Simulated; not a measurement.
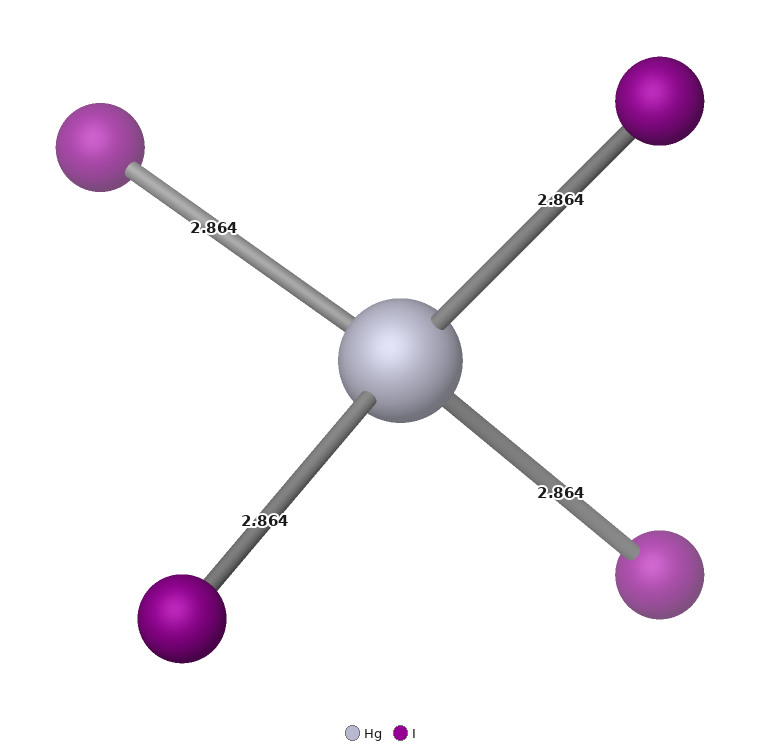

The surroundings of site Hg1 (at 0.000, 0.000, 0.500) in HgI2 (P4_2/nmc), with bond lengths in Å.

Source of the atomic positions: the geometry relaxed with the program, DFT PBE, scalar-relativistic, plane waves, PAW.

```yaml
crystal:
  lattice:
    - [4.51838, 0.00000, 0.00000]
    - [0.00000, 4.51838, 0.00000]
    - [0.00000, 0.00000, 13.93856]
  atoms:
    - { symbol: Hg, position: [0.00000, 0.00000, 0.50000] }
    - { symbol: Hg, position: [0.50000, 0.50000, 0.00000] }
    - { symbol: I, position: [0.50000, 0.00000, 0.12627] }
    - { symbol: I, position: [0.50000, 0.00000, 0.62627] }
    - { symbol: I, position: [0.00000, 0.50000, 0.37373] }
    - { symbol: I, position: [0.00000, 0.50000, 0.87373] }
```

Bond valence s = exp((R0 − d)/b), R0 fitted to published crystal structures with b = 0.37 Å; R0 in Å: Hg2+–I 2.533.

**Calculate the bond-valence sum of Hg1 from the bonds drawn.**

4 × 0.409 = 1.64 v.u., against a formal valence of 2: underbonded (bonds long for this ion) by 0.36.

**And over the whole structure?**

```csv
site,"x, y, z",formal valence,bond-valence sum,difference
Hg1,"0.000, 0.000, 0.500",+2,1.64,-0.36
I1,"0.500, 0.000, 0.126",−1,0.82,-0.18
```

These sums include all anions within 5 Å. The global instability index (root mean square of the differences over all atoms) is 0.26 v.u.: above 0.2, which by the usual rule of thumb marks a strained structure, or a parameter that doesn't suit the bond. Cells relaxed with PBE tend to have slightly long bonds, which would lower such sums; a cell held at other lengths needn't follow.

Timing: the PBE cell relaxation behind this (6 atoms in its input) needed 4.3 min on one thread of Arm Neoverse N1, with a peak memory of 0.65 GiB. Launch command: `dft run input.yaml --threads 1 --pin off --max-ram 2048MiB --backend cpu --events-out ev --progress --plain --runs-dir out`. The host was shared, so the time is rough. The program was a development build.
